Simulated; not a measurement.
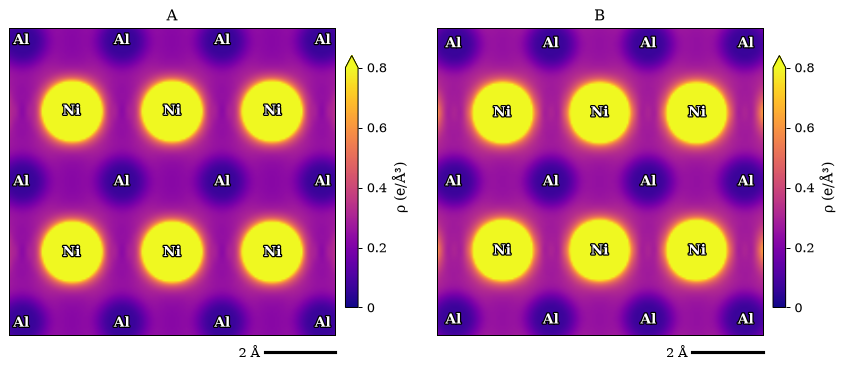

AlNi. The valence electron density of two cells that differ in size and shape, on the (101̄) plane of each (indices in the axes of the calculation cell), at one length scale and on one colour scale: A has 11.5 Å³ an atom and B 10.7.

Space group P4/mmm; a cell that goes back to a database of computed crystals (as listed there, or changed since), not necessarily the ambient phase; computed without spin polarisation.

Theory: DFT PBEsol, scalar-relativistic, plane waves, PAW.

Core electrons are frozen (PAW), and the valence fields are smoothed inside the atomic spheres.

The larger cell:

```
Al Ni
1.0
     2.02133   -2.02135    0.00000
     2.02133    2.02135    0.00000
     0.00000    0.00000    2.82637
Al Ni
1 1
Direct
  0.00000 0.00000 0.00000
  0.50000 0.50000 0.50000
```

The smaller cell: a = 2.773 Å, b = 2.773 Å, c = 2.783 Å, α = 90.00°, β = 90.00°, γ = 90.00°.

Question: What changes from the larger cell to the smaller?

Answer: From the larger cell to the smaller, the shortest Al–Ni contact goes from 2.47 to 2.40 Å, and the density at its midpoint from 0.31 to 0.35 e/Å³; the pressure goes from 2.7 to 19 GPa.

Run times: two timed runs behind this (PBEsol single point; inputs of 2 atoms) took 10 s of wall time each, on 2 threads of Arm Neoverse V2. Launch command: `dft run input.yaml --threads 2 --pin off --max-ram 5120MiB --backend cpu --events-out ev --progress --plain --runs-dir out`. The hosts were shared, and the program was a development build.
